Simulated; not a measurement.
Input

```
crystal:
  lattice:
    - [3.5141, 0.0, 0.0]
    - [-1.75705, 3.0432998714, 0.0]
    - [0.0, 0.0, 3.0]
  atoms:
    - { symbol: Hf, position: [0.0, 0.0, 0.0] }
    - { symbol: S, position: [0.6666666667, 0.3333333333, 0.5] }
basis:
  ecutwfc: 420
kpoints:
  mp_grid: { grid: [15, 15, 14] }
hamiltonian:
  xc: pbesol
  pseudopotentials: { kind: paw, paw: { folder: soft_1 } }
scf:
  occupations: { method: gaussian, width: 0.15 }
output:
  forces: true
  stress: true
  eigenvalues: true
  write_density: true
  write_potential: true
  elf: true
  volumetric_format: npy
```

Command:

```sh
dft run input.yaml --threads 1 --pin off --max-ram 2048MiB --backend cpu --events-out ev --progress --plain --runs-dir out
```

Below, planes, directions and counts refer to the conventional cell (a = 3.51 Å, b = 3.51 Å, c = 3.00 Å, α = 90.00°, β = 90.00°, γ = 120.00°).

Space group P-6m2; a structure from a database of computed crystals, not necessarily the ambient phase; computed pressure about 12 GPa in this cell; PAW files of the earlier set (soft_1).

All numbers below come from DFT PBEsol, scalar-relativistic, plane waves, PAW.

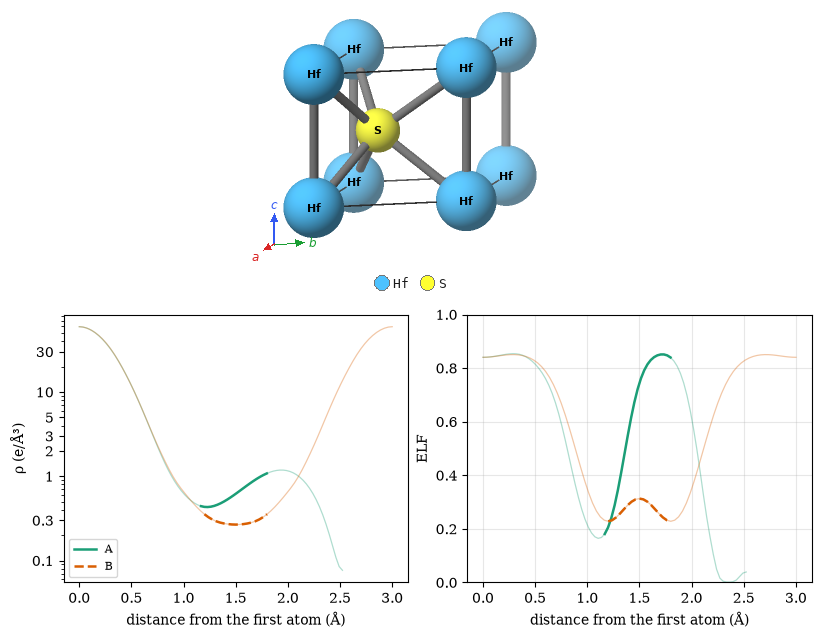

HfS. Valence charge density (pseudo) and ELF along straight lines between neighbouring atoms. Thin, pale parts lie inside the atomic spheres. The structure is drawn too.

The density is the valence pseudo-density of a PAW calculation; it isn't the true density close to the nuclei.

Q: Which curve belongs to which contact (Hf–Hf and Hf–S)? The first atom named is at distance zero.

A: Curve A: Hf–S (2.52 Å): ρ is about 0.44 e/Å³ halfway; the ELF peaks at about 0.85 in the valence shell of S, 0.8 Å from its nucleus, and is about 0.30 at the midpoint: no localised pair shows between them. Curve B: Hf–Hf (3.00 Å): ρ is about 0.27 e/Å³ halfway; the ELF is about 0.30 at the midpoint.

The PBEsol single point behind this (2 atoms in its input) took 16 s (wall time) on one thread of Arm Neoverse V2, with a peak memory of 0.41 GiB. The host was shared with other jobs. The program was a development build.
